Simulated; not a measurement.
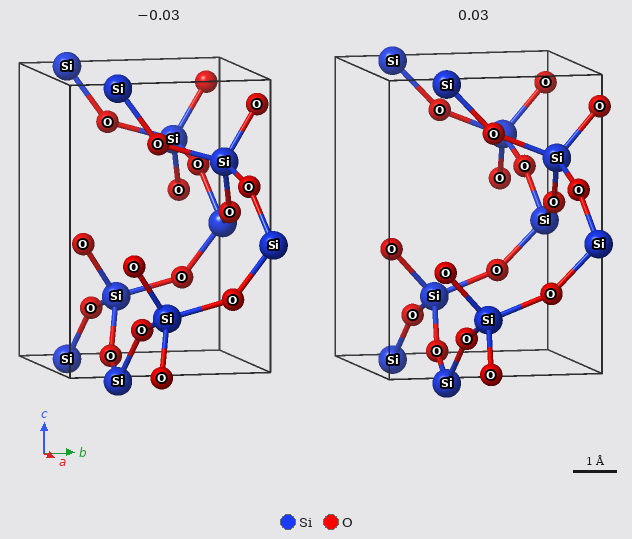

Crystalline SiO₂ (set up in P4_32_12), under biaxial strain in the a–b plane (c and atoms relaxed), with energies (extrapolated to zero smearing) counted from the relaxed crystal, which is the row at zero. The picture shows the first and the last member. Style: ball-and-stick. Shown: the cell of the calculation, repeated 2 × 1 × 1 with one cell outlined, slightly off an axis.

Computed with an electronic-structure code: DFT PBEsol, scalar-relativistic, plane waves, PAW. (plane-wave cutoff 420 eV; k-point mesh 6 × 6 × 4; occupations gaussian; smearing width 0.02 eV; no spin polarisation; force threshold 0.008 eV/Å)

| strain | energy (meV/atom) | a (Å) | c (Å) | band gap (eV) |
| --- | --- | --- | --- | --- |
| −0.03 | 4.72 | 4.877 | 6.945 | 5.67 |
| −0.015 | 1.23 | 4.952 | 6.977 | 5.62 |
| 0.0 | 0.00 | 5.028 | 7.006 | 5.57 |
| 0.015 | ? | ? | ? | ? |
| 0.03 | 4.01 | 5.179 | 7.092 | 5.47 |

Fill in the missing row.

A parabola through three neighbouring rows (−0.015, 0.0, 0.03) gives, with Lagrange weights, (−0.3333)(1.23) + (1.0000)(0.00) + (0.3333)(4.01) = 0.93 meV/atom. The calculation gives 0.96 meV/atom (a = 5.103 Å, c = 7.053 Å). The estimate is 0.03 meV/atom too low. For the gap a parabola through the rows −0.015, 0.0, 0.03 gives 5.52 eV, and the calculation 5.52 eV (semilocal gaps, lower than measured ones as a rule).

The whole series:

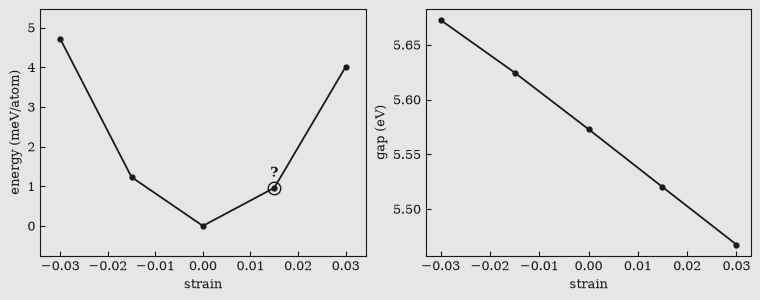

Whether another phase lies lower wasn't checked.

Wall times with 12 atoms in the input, where recorded: PBEsol single point, 11 s; PBEsol cell relaxation (4 runs), 2.2 to 2.7 min each. They ran on 2 threads of Arm Neoverse V1. Launch command: `dft run input.yaml --threads 2 --pin off --max-ram 5120MiB --backend cpu --events-out ev --progress --plain --runs-dir out`. The times give a sense of scale, and aren't a controlled comparison. The hosts were shared, and the program was a development build.
